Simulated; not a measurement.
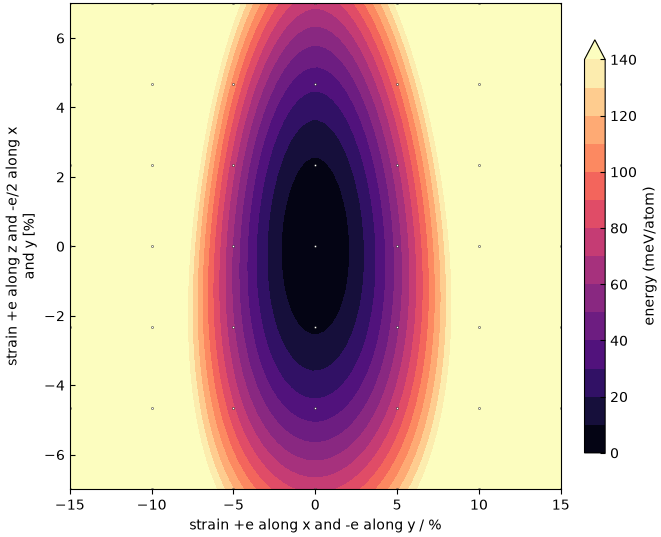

WSe₂ (P-6m2, No. 187; 3 atoms in the cell). The energy is mapped over two homogeneous strains (x along [1 0 0], y along [1 2 0], z along [0 0 1] of the conventional cell). First axis: strain +e along x and -e along y. Second axis: strain +e along z and -e/2 along x and y. Nothing is relaxed (fractional coordinates fixed). The scan uses a 7 × 7 grid. Points are written as (first, second). All energies are given in meV/atom relative to the lowest grid point. The band gap closes in part of the range. These are results of DFT PBE+D3(BJ), scalar-relativistic, plane waves, PAW, not measurements. Settings: cutoff 420 eV, k-mesh 9×9×4 in the order of the run's cell vectors, gaussian smearing 0.05 eV, no spin polarisation.

The picture shows filled contours, dots at the grid points, one colour for all values above the top of the scale. Between grid points the surface is interpolated.

Where is the minimum, and how stiff is the crystal against these two strains (in GPa)?

The interpolated minimum is at 0.0 % and 0.0 %. Divided by the cell volume of 65.2 Å³, the second derivatives of the energy there are about 330 GPa along the first strain and 220 GPa along the second, with a cross term of about 0 GPa (clamped ions). Round the minimum the two coordinates are nearly uncoupled.

PAW datasets: the set soft_1.

The run behind this (3 atoms in its input) needed 19 min of wall time on one thread of Arm Neoverse N1. Launch command: `dft run input.yaml --threads 1 --pin off --max-ram 2048MiB --backend cpu --events-out ev --progress --plain --runs-dir out`. The host was shared, and the program was a development build.
